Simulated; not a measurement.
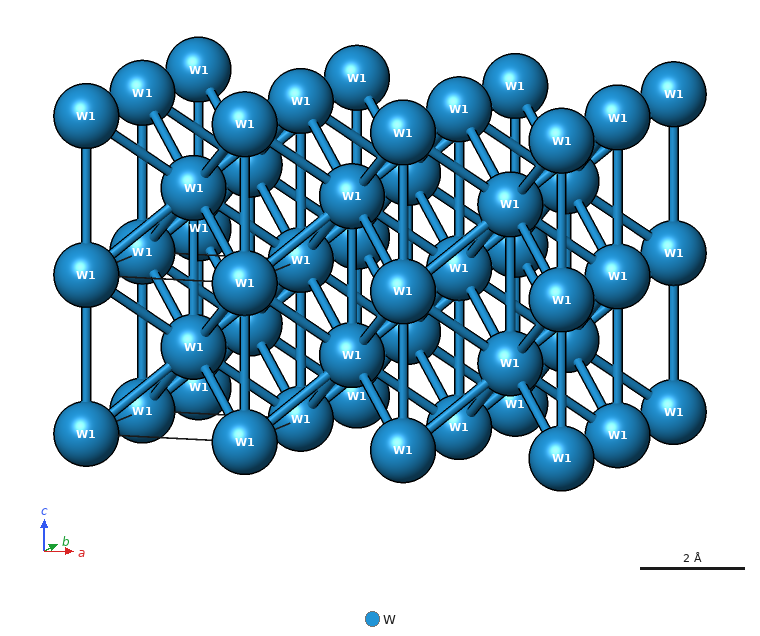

**Figure 1.** The structure (ball-and-stick view of the cell 2 times as large as that of the calculation, set on its symmetry axes, repeated 3 × 2 × 2, seen slightly off an axis; atoms are numbered from 1 in the order of the input). An atom can appear more than once, as a periodic image.

# Two runs on W

System: W (1 atom in the cell).
Method of the first run: DFT r2SCAN, scalar-relativistic, plane waves, PAW, no spin polarisation.

The structure derives from an entry of the Crystallography Open Database. Text and figures count atoms from 1; the logs count them from 0 in places.

Input, the first run:
```yaml
crystal:
  lattice:
    - [3.2517897422, 0.0, 0.0]
    - [0.0, 3.2517897422, 0.0]
    - [1.6258948711, -1.6258948711, 1.5539761308]
  atoms:
    - { symbol: W, position: [0.0, 0.0, 0.0] }
basis:
  ecutwfc: 500
kpoints:
  mp_grid: { grid: [11, 11, 22] }
hamiltonian:
  xc: r2scan
scf:
  occupations: { method: gaussian, width: 0.1 }
output:
  forces: true
  stress: true
  eigenvalues: true
```

Launched with:
```bash
dft run input.yaml --threads 4 --pin off --max-ram 10240MiB --backend cpu --events-out ev --progress --plain --runs-dir out
```

Hardware: 4 threads of Arm Neoverse V2, 24 GiB of memory available, shared host.

Output, shortened to warnings, some set-up lines, iterations and results (the first run):
```
Basis set: ecut = 500 eV, 413 PW (Γ), exchange–correlation on 96×96×96 points (64 copies of the dense FFT grid, shifted against one another)
Symmetry: 16 space group operations
k-points: 252 of 2662
Initial density: superposition of atomic densities (neutral atoms: chi_scale 0, normalization atom), corrected by the library's trained network
[...]
SCF iter   1: F=—  HF=-10397.244552 eV  |F-HF|=—  |Δ(HF+E_count)|=         —  Δρ=6.55e-3  dr2=2.26e-3  dr2_τ=4.73e-2  ethr=1.77e-3  ⟨swp⟩=5.0  Hψ=16342  notcnv=0
SCF iter   2: F=—  HF=-10397.258946 eV  |F-HF|=—  |Δ(HF+E_count)|=   1.44e-2  Δρ=3.79e-3  dr2=5.53e-4  dr2_τ=1.24e-4  ethr=1.62e-5  ⟨swp⟩=2.8  Hψ=6618  notcnv=0
SCF iter   3: F=—  HF=-10397.259621 eV  |F-HF|=—  |Δ(HF+E_count)|=   6.75e-4  Δρ=7.92e-4  dr2=2.75e-5  dr2_τ=1.72e-5  ethr=3.95e-6  ⟨swp⟩=2.7  Hψ=4280  notcnv=0
SCF iter   4: F=—  HF=-10397.259641 eV  |F-HF|=—  |Δ(HF+E_count)|=   1.99e-5  Δρ=6.83e-5  dr2=1.95e-7  dr2_τ=3.05e-7  ethr=1.96e-7  ⟨swp⟩=2.8  Hψ=4491  notcnv=0
SCF iter   5: F=-10397.259641 eV  HF=-10397.259641 eV  |F-HF|=9.45e-9  |Δ(HF+E_count)|=   5.30e-8  Δρ=1.30e-5  dr2=5.28e-9  dr2_τ=3.67e-9  ethr=1.39e-9  ⟨swp⟩=2.6  Hψ=4373  …
SCF iter   6: F=-10397.259641 eV  HF=-10397.259641 eV  |F-HF|=1.95e-10  |Δ(HF+E_count)|=   1.07e-8  Δρ=1.34e-6  dr2=7.84e-11  dr2_τ=3.92e-11  ethr=3.77e-11  ⟨swp⟩=2.3  …
SCF 1 converged in 6 iterations: F = -10397.259641 eV  dr2 = 7.84e-11
SCF converged after 6 iterations
Free energy (F): -10397.259641 eV
Harris-Foulkes:  -10397.259641 eV  (|F-HF|=1.95e-10)
Internal energy: -10397.257077 eV  (E = F + TS)
E sigma→0 (E₀):  -10397.258359 eV
Entropy (-TS):   -0.002565 eV (-2.565 meV/atom)
Fermi energy:    21.544338 eV
--- Per-component energies (eV) ---
  E_band       = -108.243458
  E_kinetic    = 449.127381
  E_local      = -624.314131  (includes V_loc(G=0)·N_el)
  E_nonlocal   = 0.827630
  E_hartree    = 222.461192
  E_xc         = -248.566235
  E_vxc        = -259.178247  (∫ρ·V_xc dr)
  E_paw        = -8592.980085  (= ΣΔE_a)
  E_vpaw       = -132.985540  (= ΣTr[D̂ρ^β])
  E_aug_tail   = -0.000048  (compensation charges beyond the density's cutoff)
  E_vtau       = 13.357142  (kinetic-family band-sum trace: ∫τ·v_τ [+ j·A + Jᵃ·Aᵃ] dr)
  E_ewald      = -1603.224831
  E_core_change = -0.587949  (= ΣΔE_core)
  E_smearing   = -0.002565  (= −TS)
  E_closure    = 0.000000  (closes the sum)
  Σ components = -10397.259641   (vs F -10397.259641, Δ=0.00e0)
--- Forces (eV/Å), atoms counted from 1 ---
  atom   1  W      0.00000000     0.00000000     0.00000000
  max |Σ_I F_I| component: 1.36e-31 eV/Å
--- Stress (GPa, compression-positive) ---
      -14.000884      -0.000000       0.000000
       -0.000000     -14.000884       0.000000
        0.000000       0.000000      -0.024566
  P = ⅓ Tr σ = -9.3421 GPa (-93.421 kbar)
```

The input of the second run differs as follows (lines with − go, lines with + come):
```diff
-  ecutwfc: 500
+  ecutwfc: "350 eV"
+  dispersion: d3bj
```

What does this change do to the results?

The total energies belong to different models, so their difference says nothing on which is more stable or more accurate. The pressure goes from −9.34 to −12.45 GPa. The number of SCF iterations is the same. The plane waves at Γ go from 413 to 241.

Output, shortened to warnings, some set-up lines, iterations and results (the second run):
```
Warning: basis.ecutwfc = 350 eV is below the records' recommended 500 eV, and the density's cutoff is lower with it unless basis.ecutrho_ratio is high enough to keep the records' density cutoff: compare with a run at a higher cutoff
Warning: the engine holds no damping parameters fitted to this dispersion correction and functional, so the run takes those fitted to r2scan beside the three-body term, which d3bj leaves out (hamiltonian.dispersion, under Limitations)
Basis set: ecut = 350 eV, 241 PW (Γ), exchange–correlation on 80×80×72 points (64 copies of the dense FFT grid, shifted against one another)
Symmetry: 16 space group operations
k-points: 252 of 2662
Initial density: superposition of atomic densities (neutral atoms: chi_scale 0, normalization atom), corrected by the library's trained network
[...]
SCF iter   1: F=—  HF=-10397.552936 eV  |F-HF|=—  |Δ(HF+E_count)|=         —  Δρ=5.87e-3  dr2=2.08e-3  dr2_τ=5.16e-2  ethr=1.77e-3  ⟨swp⟩=5.0  Hψ=14729  notcnv=0
SCF iter   2: F=—  HF=-10397.567221 eV  |F-HF|=—  |Δ(HF+E_count)|=   1.43e-2  Δρ=3.49e-3  dr2=5.12e-4  dr2_τ=8.29e-5  ethr=1.49e-5  ⟨swp⟩=2.6  Hψ=6457  notcnv=0
SCF iter   3: F=—  HF=-10397.567837 eV  |F-HF|=—  |Δ(HF+E_count)|=   6.16e-4  Δρ=7.60e-4  dr2=2.58e-5  dr2_τ=1.15e-5  ethr=3.66e-6  ⟨swp⟩=2.7  Hψ=4261  notcnv=0
SCF iter   4: F=—  HF=-10397.567857 eV  |F-HF|=—  |Δ(HF+E_count)|=   1.93e-5  Δρ=6.20e-5  dr2=1.79e-7  dr2_τ=2.27e-7  ethr=1.85e-7  ⟨swp⟩=2.8  Hψ=4474  notcnv=0
SCF iter   5: F=-10397.567857 eV  HF=-10397.567857 eV  |F-HF|=7.10e-9  |Δ(HF+E_count)|=   2.07e-8  Δρ=1.24e-5  dr2=5.21e-9  dr2_τ=2.53e-9  ethr=1.28e-9  ⟨swp⟩=2.6  Hψ=4530  …
SCF iter   6: F=-10397.567857 eV  HF=-10397.567857 eV  |F-HF|=1.40e-10  |Δ(HF+E_count)|=   7.98e-9  Δρ=1.33e-6  dr2=6.91e-11  dr2_τ=2.22e-11  ethr=3.72e-11  ⟨swp⟩=2.2  …
SCF 1 converged in 6 iterations: F = -10397.567857 eV  dr2 = 6.91e-11
SCF converged after 6 iterations
Free energy (F): -10397.567857 eV
Harris-Foulkes:  -10397.567857 eV  (|F-HF|=1.40e-10)
Internal energy: -10397.565289 eV  (E = F + TS)
E sigma→0 (E₀):  -10397.566573 eV
Entropy (-TS):   -0.002568 eV (-2.568 meV/atom)
Fermi energy:    21.544803 eV
--- Per-component energies (eV) ---
  E_band       = -108.234496
  E_kinetic    = 449.129892
  E_local      = -624.290788  (includes V_loc(G=0)·N_el)
  E_nonlocal   = 0.810827
  E_hartree    = 222.449150
  E_xc         = -248.553217
  E_vxc        = -259.149130  (∫ρ·V_xc dr)
  E_paw        = -8592.983267  (= ΣΔE_a)
  E_vpaw       = -132.983358  (= ΣTr[D̂ρ^β])
  E_aug_tail   = -0.000185  (compensation charges beyond the density's cutoff)
  E_vtau       = 13.349999  (kinetic-family band-sum trace: ∫τ·v_τ [+ j·A + Jᵃ·Aᵃ] dr)
  E_ewald      = -1603.224831
  E_disp       = -0.314921  (pairwise vdW)
  E_core_change = -0.587949  (= ΣΔE_core)
  E_smearing   = -0.002568  (= −TS)
  E_closure    = 0.000000  (closes the sum)
  Σ components = -10397.567857   (vs F -10397.567857, Δ=0.00e0)
--- Forces (eV/Å), atoms counted from 1 ---
  atom   1  W      0.00000000     0.00000000     0.00000000
  max |Σ_I F_I| component: 1.11e-31 eV/Å
--- Stress (GPa, compression-positive) ---
      -17.112535      -0.000000       0.000000
       -0.000000     -17.112535       0.000000
        0.000000       0.000000      -3.119072
  P = ⅓ Tr σ = -12.4480 GPa (-124.480 kbar)
```

The two runs side by side:

```csv
quantity,the first run,the second run
outcome,converged,converged
free energy per atom (eV),−10397.2596,−10397.5679
"energy per atom, smearing taken to zero (eV)",−10397.2584,−10397.5666
gap on the mesh (eV),0.00,0.00
pressure (GPa),−9.34,−12.45
largest force (eV/Å),0.000,0.000
SCF iterations,6,6
irreducible k-points,252,252
plane waves at Γ,413,241
wall time (shared host),1.9 s,1.2 s
```

For both runs: Spin–orbit coupling is left out, which matters for W. For the second run: These settings are looser than, or depart from, a standard set-up, so the numbers are not reference values for this system. Warnings: the cutoff is below the recommended one; the dispersion correction has no parameters fitted for this combination and takes those fitted for r2SCAN with other terms.
